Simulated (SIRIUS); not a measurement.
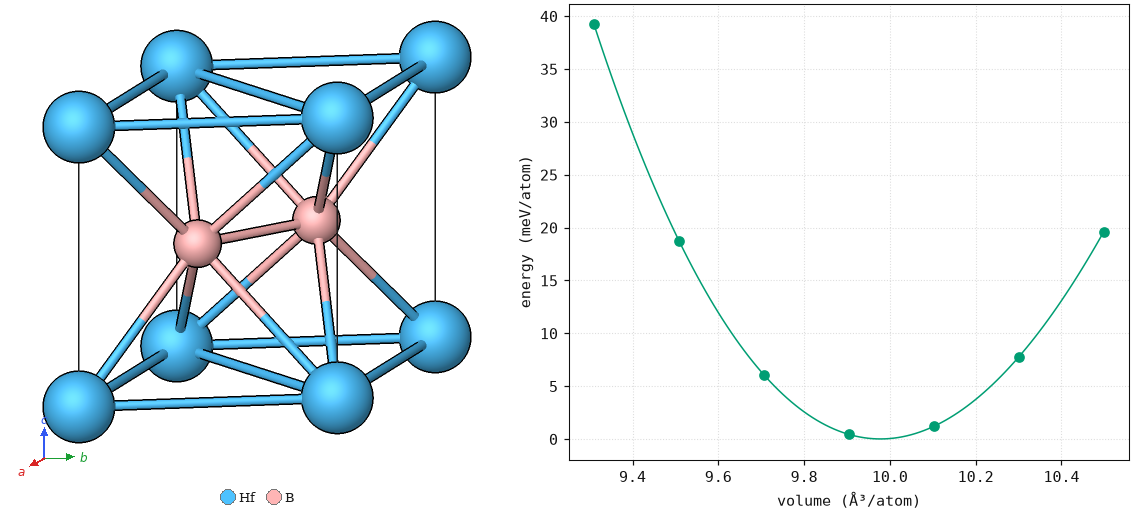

The picture above shows the energy against volume for HfB₂, space group P6/mmm (No. 191). The conventional cell is drawn beside the plot.

The given structure:
```
CELL_PARAMETERS angstrom
3.14000 0.00000 0.00000
-1.57000 2.71932 0.00000
0.00000 0.00000 3.48000
ATOMIC_POSITIONS crystal
Hf 0.00000 0.00000 0.00000
B 0.66667 0.33333 0.50000
B 0.33333 0.66667 0.50000
```

Method: plane-wave DFT, no spin polarisation; energies at scaled volumes of the given cell, shape and fractions fixed, counted from the fit's minimum, third-order Birch-Murnaghan fit (SIRIUS 7.10.0). Level: PBE.

k mesh 5×5×4; occupations Fermi–Dirac; smearing width 0.05 eV; potentials dojo sr pbe 0.4.1 standard; wave cutoff 1054 eV; density cutoff 4214 eV.

This calculation gives: equilibrium volume 9.98 Å³/atom and bulk modulus 251 GPa.

Now the level changes from PBE to AM05. What happens?

The equilibrium volume falls from 9.98 to 9.76 Å³/atom (−2.2 %) and the bulk modulus rises from 251 to 264 GPa (+5.2 %).

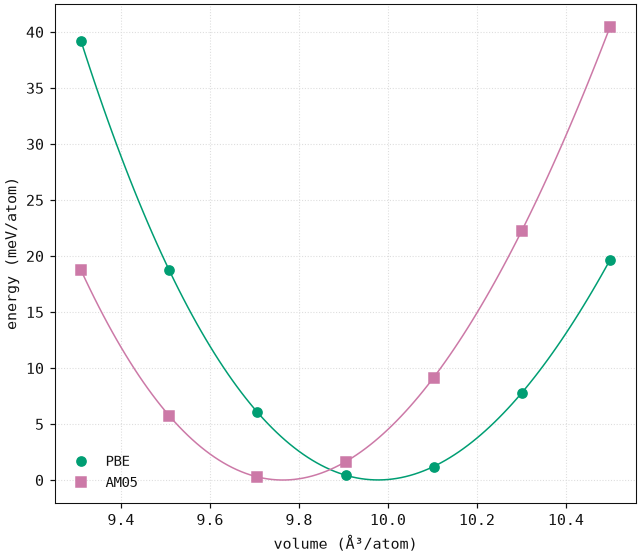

The two results together.

For both, limits of the calculation: coarse k mesh; the atomic fractions, and in a volume scan the shape, are frozen while scaling, which makes layered, chain and framework solids too stiff.

V0 and the bulk modulus come from third-order Birch–Murnaghan fits.

Of two timed runs behind this (inputs of 3 atoms), the shorter took 90 s of wall time and the longer 98 s, on one thread of Arm Neoverse V1 or Arm Neoverse V2. The hosts were shared with other jobs, which can slow a run.
